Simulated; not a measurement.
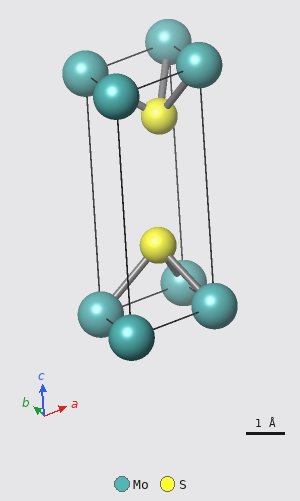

Starting frame of a dynamics run of a 3-atom cell of MoS2 (built on the measured structure type). A ball-and-stick model of the reduced simulation cell, seen slightly off an axis. Bonds to atoms that aren't drawn are left out. Lengths and directions refer to the drawn axes.

These are results of DFT, r2SCAN, plane waves, PAW, not measurements.

Input file:
```yaml
crystal:
  lattice:
    - [1.5875903435, 0.9165957122, 6.193928007]
    - [-1.5875903435, 0.9165957122, 6.193928007]
    - [0.0, -1.8331914244, 6.193928007]
  atoms:
    - { symbol: Mo, position: [9.65174e-05, 9.65174e-05, 9.65174e-05] }
    - { symbol: S, position: [0.2497906771, 0.2497906771, 0.2497906771] }
    - { symbol: S, position: [0.4171128055, 0.4171128055, 0.4171128055] }
kpoints:
  mp_grid: { grid: [6, 6, 6] }
hamiltonian:
  xc: r2scan
scf:
  occupations: { method: fermi_dirac, width: 0.02 }
md:
  ensemble: npt_langevin
  temperature: 100
  timestep: 3.0
  n_steps: 30
  initial_velocities: maxwell_boltzmann
  seed: 4474
```

Launched with:
```bash
dft run input.yaml --threads 4 --pin off --max-ram 3686MiB --backend cpu --events-out ev --progress --plain --runs-dir out
```

> What does the trajectory do?

Over the second half the temperature averages 71 K (spread ±19 K). The potential energy still changes at the end, so equilibrium isn't shown. The potential energy in the second half lies on average 5.0 meV per atom above the first frame. The mean pressure there is 0.9 GPa. The volume ends +2.6 % from the start. Root-mean-square distances from the starting positions over the second half, with the common drift of all atoms taken out: S 0.04 Å, Mo 0.01 Å. The run lasts only 90 fs, too short to tell vibration from diffusion.

Along the run (each row but the first and the last is the mean over the interval that it begins):

```csv
time (fs),potential energy (meV/atom),T (K),p (GPa)
0.0,0.0,67,1.2
9.0,4.5,57,-0.1
18.0,8.7,39,-0.2
27.0,10.0,25,0.4
36.0,8.7,29,0.8
45.0,5.5,68,0.6
54.0,1.9,98,0.4
63.0,2.0,77,1.0
72.0,6.2,52,1.9
81.0,8.5,62,1.1
90.0,8.0,73,-0.2
```

The paths of the atoms, magnified 10 times:

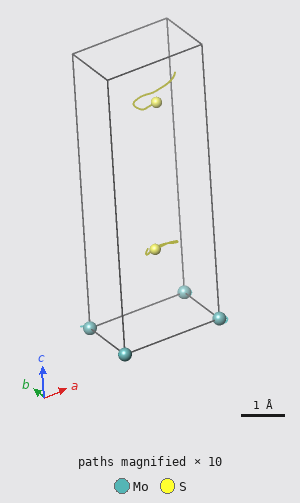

The run took 5.3 min on 4 threads of Arm Neoverse N1, with other jobs on the host, peak memory 0.7 GiB.
